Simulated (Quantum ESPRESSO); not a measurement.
Projected density-of-states run of Ru (part 3 of 3)

The same run, continued: Ru (4 atoms in the cell); Kohn-Sham DFT of a periodic cell, RPBE, PseudoDojo 0.4 SR PBEsol stringent, no spin polarisation (Quantum ESPRESSO 7.5); cutoff 1142.88 eV, 6×6×2 k-mesh, methfessel-paxton of 0.2 eV. The structure derives from an entry of the Crystallography Open Database.

Geometry of the input (Å; fractional positions):
```
2.7058  0.0000  0.0000
-1.3529  2.3433  0.0000
0.0000  0.0000  8.5638
Ru 0.3589  0.7146  0.1256
Ru 0.3589  0.7146  0.6256
Ru 0.5899  0.1895  0.3733
Ru 0.6922  0.3813  0.8756
```

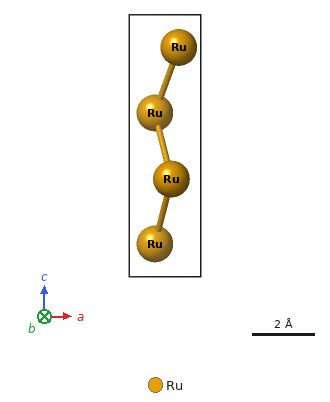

Fig. 1: The structure (ball-and-stick view of the cell of the calculation, along the b axis). An atom can appear more than once, as a periodic image.

Output, continued
```
   -49.2877 -49.2198 -49.1653 -49.1417 -19.8524 -19.6815 -19.5621 -19.5106
   -19.4520 -19.4059 -19.2302 -19.1919 -19.0931 -19.0710 -18.9341 -18.8138
    17.9317  18.0831  18.6509  18.7955  19.5047  19.5834  19.6630  19.7120
    20.6387  20.7440  22.0579  22.1996  22.4827  22.6938  23.8149  24.0812
    24.4919  24.5523  25.6119  26.0079  27.6355  27.8509  30.7116  30.9604
    33.9001  34.1526  35.9090

          k =-0.3333-0.3849 0.1580 (  4754 PWs)   bands (ev):

   -49.2832 -49.2197 -49.1654 -49.1459 -19.8655 -19.7129 -19.6256 -19.5513
   -19.4240 -19.3186 -19.1734 -19.1669 -19.1016 -19.0834 -18.9440 -18.8339
    17.9697  18.0436  18.6486  18.7687  19.3298  19.3904  19.9737  20.0437
    20.4687  20.6394  22.2197  22.4242  22.4659  22.5849  23.7369  23.7875
    24.7119  24.8211  25.5430  25.6415  27.6791  27.7089  30.8612  31.0187
    34.0891  34.1675  35.8962

          k = 0.5000-0.0962 0.1580 (  4754 PWs)   bands (ev):

   -49.2868 -49.2198 -49.1653 -49.1426 -19.8537 -19.6858 -19.5693 -19.5121
   -19.4488 -19.3990 -19.2301 -19.1892 -19.0920 -19.0685 -18.9335 -18.8171
    17.9364  18.0808  18.6487  18.8116  19.4936  19.5727  19.6804  19.7130
    20.6219  20.7757  22.0390  22.1868  22.4782  22.6865  23.8267  24.0652
    24.5071  24.5539  25.6179  26.0085  27.6404  27.8335  30.7122  30.9318
    33.9433  34.1900  35.8863

     the Fermi energy is    23.9447 ev

!    total energy              =    -809.29998169 Ry
     estimated scf accuracy    <          1.7E-10 Ry
     smearing contrib. (-TS)   =      -0.00041929 Ry
     internal energy E=F+TS    =    -809.29956240 Ry

     The total energy is F=E-TS. E is the sum of the following terms:
     one-electron contribution =    -131.89682175 Ry
     hartree contribution      =     114.85216903 Ry
     xc contribution           =    -137.15129869 Ry
     ewald contribution        =    -655.10361100 Ry

     convergence has been achieved in  13 iterations

     Forces acting on atoms (cartesian axes, Ry/au):

     atom    1 type  1   force =    -0.00159677   -0.04892913   -0.04461409
     atom    2 type  1   force =    -0.00145810   -0.04188947    0.03364341
     atom    3 type  1   force =     0.00261289    0.09647788    0.01320225
     atom    4 type  1   force =     0.00044198   -0.00565929   -0.00223157

     Total force =     0.129623     Total SCF correction =     0.000114

     Computing stress (Cartesian axis) and pressure

          total   stress  (Ry/bohr**3)                   (kbar)     P=      148.86
   0.00073293  -0.00000464   0.00000065          107.82       -0.68        0.10
  -0.00000464   0.00110086   0.00006437           -0.68      161.94        9.47
   0.00000065   0.00006437   0.00120201            0.10        9.47      176.82

=------------------------------------------------------------------------------=
   JOB DONE.
=------------------------------------------------------------------------------=
```

File pp_density.out
```
This program is part of the open-source Quantum ESPRESSO suite
     for quantum simulation of materials; please cite
         "P. Giannozzi et al., J. Phys.:Condens. Matter 21 395502 (2009);
         "P. Giannozzi et al., J. Phys.:Condens. Matter 29 465901 (2017);
         "P. Giannozzi et al., J. Chem. Phys. 152 154105 (2020);
          URL
     in publications or presentations arising from this work. More details at

     ./tmp/pwscf.save/

     IMPORTANT: XC functional enforced from input :
     Exchange-correlation= RPBE
                           (   1   4  44   4   0   0   0)
     Any further DFT definition will be discarded
     Please, verify this is what you really want

     G-vector sticks info
     --------------------
     sticks:   dense  smooth     PW     G-vecs:    dense   smooth      PW
     Sum         595     595    187                38093    38093    6213

     Using Slab Decomposition

     Calling punch_plot, plot_num =   0
     Writing data to file  density.dat
     Reading data from file  density.dat

     Writing data to be plotted to file density.cube
     Plot Type: 3D                     Output format: Gaussian cube

=------------------------------------------------------------------------------=
   JOB DONE.
=------------------------------------------------------------------------------=
```

File pp_elf.out
```
This program is part of the open-source Quantum ESPRESSO suite
     for quantum simulation of materials; please cite
         "P. Giannozzi et al., J. Phys.:Condens. Matter 21 395502 (2009);
         "P. Giannozzi et al., J. Phys.:Condens. Matter 29 465901 (2017);
         "P. Giannozzi et al., J. Chem. Phys. 152 154105 (2020);
          URL
     in publications or presentations arising from this work. More details at

     ./tmp/pwscf.save/

     IMPORTANT: XC functional enforced from input :
     Exchange-correlation= RPBE
                           (   1   4  44   4   0   0   0)
     Any further DFT definition will be discarded
     Please, verify this is what you really want

     G-vector sticks info
     --------------------
     sticks:   dense  smooth     PW     G-vecs:    dense   smooth      PW
     Sum         595     595    187                38093    38093    6213

     Using Slab Decomposition

     Calling punch_plot, plot_num =   8
     Message from routine do_elf_kin:
     elf/kin + US not fully implemented
     Writing data to file  elf.dat
     Reading data from file  elf.dat

     Writing data to be plotted to file elf.cube
     Plot Type: 3D                     Output format: Gaussian cube

=------------------------------------------------------------------------------=
   JOB DONE.
=------------------------------------------------------------------------------=
```

File nscf.out
```
This program is part of the open-source Quantum ESPRESSO suite
     for quantum simulation of materials; please cite
         "P. Giannozzi et al., J. Phys.:Condens. Matter 21 395502 (2009);
         "P. Giannozzi et al., J. Phys.:Condens. Matter 29 465901 (2017);
         "P. Giannozzi et al., J. Chem. Phys. 152 154105 (2020);
          URL
     in publications or presentations arising from this work. More details at

     IMPORTANT: XC functional enforced from input :
     Exchange-correlation= RPBE
                           (   1   4  44   4   0   0   0)
     Any further DFT definition will be discarded
     Please, verify this is what you really want

     Atomic positions and unit cell read from directory:
     ./tmp/pwscf.save/

     [opt_tetra]  Optimized tetrahedron method is used.

     G-vector sticks info
     --------------------
     sticks:   dense  smooth     PW     G-vecs:    dense   smooth      PW
     Sum         595     595    187                38093    38093    6129

     Using Slab Decomposition

     bravais-lattice index     =            0
     lattice parameter (alat)  =       5.1132  a.u.
     unit-cell volume          =     366.4249 (a.u.)^3
     number of atoms/cell      =            4
     number of atomic types    =            1
     number of electrons       =        64.00
     number of Kohn-Sham states=           43
     kinetic-energy cutoff     =      84.0000  Ry
     charge density cutoff     =     336.0000  Ry
     Exchange-correlation= RPBE
                           (   1   4  44   4   0   0   0)

     celldm(1)=   5.113220  celldm(2)=   0.000000  celldm(3)=   0.000000
     celldm(4)=   0.000000  celldm(5)=   0.000000  celldm(6)=   0.000000

     crystal axes: (cart. coord. in units of alat)
               a(1) = (   1.000000   0.000000   0.000000 )
               a(2) = (  -0.500000   0.866025   0.000000 )
               a(3) = (   0.000000   0.000000   3.164980 )

     reciprocal axes: (cart. coord. in units 2 pi/alat)
               b(1) = (  1.000000  0.577350 -0.000000 )
               b(2) = (  0.000000  1.154701  0.000000 )
               b(3) = (  0.000000 -0.000000  0.315958 )

     PseudoPot. # 1 for Ru read from file:
     Ru.upf
     Pseudo is Norm-conserving + core correction, Zval = 16.0
     Generated using ONCVPSP code by D. R. Hamann
     Using radial grid of 1584 points,  6 beta functions with:
                l(1) =   0
                l(2) =   0
                l(3) =   1
                l(4) =   1
                l(5) =   2
                l(6) =   2

     atomic species   valence    mass     pseudopotential
     Ru               16.00   101.07000     Ru( 1.00)

     No symmetry found

   Cartesian axes

     site n.     atom                  positions (alat units)
         1        Ru     tau(   1) = (   0.0016168   0.6188572   0.3974227  )
         2        Ru     tau(   2) = (   0.0016168   0.6188572   1.9799126  )
         3        Ru     tau(   3) = (   0.4951495   0.1641545   1.1814667  )
         4        Ru     tau(   4) = (   0.5016168   0.3301820   2.7711575  )

     number of k points=   122 (tetrahedron method)

     Number of k-points >= 100: set verbosity='high' to print them.

     Dense  grid:    38093 G-vectors     FFT dimensions: (  30,  30,  96)

     The potential is recalculated from file :
     ./tmp/pwscf.save/charge-density

     Starting wfcs are   40 randomized atomic wfcs +    3 random wfcs

     Band Structure Calculation
     Davidson diagonalization with overlap

     ethr =  1.56E-11,  avg # of iterations = 37.1

     End of band structure calculation

     Number of k-points >= 100: set verbosity='high' to print the bands.

     the Fermi energy is    23.8366 ev
     (compare with:    23.9447 eV, computed in scf)

=------------------------------------------------------------------------------=
   JOB DONE.
=------------------------------------------------------------------------------=
```

File projwfc.out
```
This program is part of the open-source Quantum ESPRESSO suite
     for quantum simulation of materials; please cite
         "P. Giannozzi et al., J. Phys.:Condens. Matter 21 395502 (2009);
         "P. Giannozzi et al., J. Phys.:Condens. Matter 29 465901 (2017);
         "P. Giannozzi et al., J. Chem. Phys. 152 154105 (2020);
          URL
     in publications or presentations arising from this work. More details at

     ./tmp/pwscf.save/

     IMPORTANT: XC functional enforced from input :
     Exchange-correlation= RPBE
                           (   1   4  44   4   0   0   0)
     Any further DFT definition will be discarded
     Please, verify this is what you really want

     G-vector sticks info
     --------------------
     sticks:   dense  smooth     PW     G-vecs:    dense   smooth      PW
     Sum         595     595    187                38093    38093    6129

     Using Slab Decomposition

     Optimized tetrahedron method (read from file)
     [opt_tetra]  Optimized tetrahedron method is used.

     Calling projwave ....

  Problem Sizes
  natomwfc =           40
  nbnd     =           43
  nkstot   =          122
  npwx     =         4797
  nkb      =           72

     Atomic states used for projection
     (read from pseudopotential files):

     state #   1: atom   1 (Ru ), wfc  1 (l=0 m= 1)
     state #   2: atom   1 (Ru ), wfc  2 (l=1 m= 1)
     state #   3: atom   1 (Ru ), wfc  2 (l=1 m= 2)
     state #   4: atom   1 (Ru ), wfc  2 (l=1 m= 3)
     state #   5: atom   1 (Ru ), wfc  3 (l=2 m= 1)
     state #   6: atom   1 (Ru ), wfc  3 (l=2 m= 2)
     state #   7: atom   1 (Ru ), wfc  3 (l=2 m= 3)
     state #   8: atom   1 (Ru ), wfc  3 (l=2 m= 4)
     state #   9: atom   1 (Ru ), wfc  3 (l=2 m= 5)
     state #  10: atom   1 (Ru ), wfc  4 (l=0 m= 1)
     state #  11: atom   2 (Ru ), wfc  1 (l=0 m= 1)
     state #  12: atom   2 (Ru ), wfc  2 (l=1 m= 1)
     state #  13: atom   2 (Ru ), wfc  2 (l=1 m= 2)
     state #  14: atom   2 (Ru ), wfc  2 (l=1 m= 3)
     state #  15: atom   2 (Ru ), wfc  3 (l=2 m= 1)
     state #  16: atom   2 (Ru ), wfc  3 (l=2 m= 2)
     state #  17: atom   2 (Ru ), wfc  3 (l=2 m= 3)
     state #  18: atom   2 (Ru ), wfc  3 (l=2 m= 4)
     state #  19: atom   2 (Ru ), wfc  3 (l=2 m= 5)
     state #  20: atom   2 (Ru ), wfc  4 (l=0 m= 1)
     state #  21: atom   3 (Ru ), wfc  1 (l=0 m= 1)
     state #  22: atom   3 (Ru ), wfc  2 (l=1 m= 1)
     state #  23: atom   3 (Ru ), wfc  2 (l=1 m= 2)
     state #  24: atom   3 (Ru ), wfc  2 (l=1 m= 3)
     state #  25: atom   3 (Ru ), wfc  3 (l=2 m= 1)
     state #  26: atom   3 (Ru ), wfc  3 (l=2 m= 2)
     state #  27: atom   3 (Ru ), wfc  3 (l=2 m= 3)
     state #  28: atom   3 (Ru ), wfc  3 (l=2 m= 4)
     state #  29: atom   3 (Ru ), wfc  3 (l=2 m= 5)
     state #  30: atom   3 (Ru ), wfc  4 (l=0 m= 1)
     state #  31: atom   4 (Ru ), wfc  1 (l=0 m= 1)
     state #  32: atom   4 (Ru ), wfc  2 (l=1 m= 1)
     state #  33: atom   4 (Ru ), wfc  2 (l=1 m= 2)
     state #  34: atom   4 (Ru ), wfc  2 (l=1 m= 3)
     state #  35: atom   4 (Ru ), wfc  3 (l=2 m= 1)
     state #  36: atom   4 (Ru ), wfc  3 (l=2 m= 2)
     state #  37: atom   4 (Ru ), wfc  3 (l=2 m= 3)
     state #  38: atom   4 (Ru ), wfc  3 (l=2 m= 4)
     state #  39: atom   4 (Ru ), wfc  3 (l=2 m= 5)
     state #  40: atom   4 (Ru ), wfc  4 (l=0 m= 1)

[... projections at each k point ...]
Lowdin Charges:

     Atom #   1: total charge =  15.9047, s =  2.7441,
     Atom #   1: total charge =  15.9047, p =  5.9936, pz=  1.9973, px=  1.9982, py=  1.9981,
     Atom #   1: total charge =  15.9047, d =  7.1670, dz2=  1.4096, dxz=  1.4326, dyz=  1.4231, dx2-y2=  1.4665, dxy=  1.4352,
     Atom #   2: total charge =  15.9109, s =  2.7464,
     Atom #   2: total charge =  15.9109, p =  5.9937, pz=  1.9974, px=  1.9982, py=  1.9981,
     Atom #   2: total charge =  15.9109, d =  7.1708, dz2=  1.4104, dxz=  1.4363, dyz=  1.4256, dx2-y2=  1.4639, dxy=  1.4346,
     Atom #   3: total charge =  15.9085, s =  2.7465,
     Atom #   3: total charge =  15.9085, p =  5.9930, pz=  1.9966, px=  1.9983, py=  1.9981,
     Atom #   3: total charge =  15.9085, d =  7.1691, dz2=  1.3987, dxz=  1.4098, dyz=  1.4529, dx2-y2=  1.4754, dxy=  1.4322,
     Atom #   4: total charge =  15.9195, s =  2.7446,
     Atom #   4: total charge =  15.9195, p =  5.9942, pz=  1.9980, px=  1.9980, py=  1.9982,
     Atom #   4: total charge =  15.9195, d =  7.1807, dz2=  1.4075, dxz=  1.4889, dyz=  1.4059, dx2-y2=  1.4497, dxy=  1.4287,
     Spilling Parameter:   0.0056

=------------------------------------------------------------------------------=
   JOB DONE.
=------------------------------------------------------------------------------=
```

Summary

```csv
quantity,value
outcome,converged
space group (tolerance 0.01 Å),P1 (1)
electrons treated,64
free energy,−11011.0872 eV
Fermi energy,23.945 eV
gap on the k-point mesh,none (metallic)
pressure,14.89 GPa
largest force (length of the vector),2.505 eV/Å
hardware,"1 thread of AMD EPYC (Zen 3), 16 GiB of memory available, shared host"
wall time,5.1 min
peak memory,0.42 GiB
```

Notes

Further notes kept with the run: potentials made for another functional. Points of doubt noted for this run: coarse mesh; potentials made for another functional. The cell is under a pressure of 14.9 GPa at this level, so it is not at its volume of zero pressure.
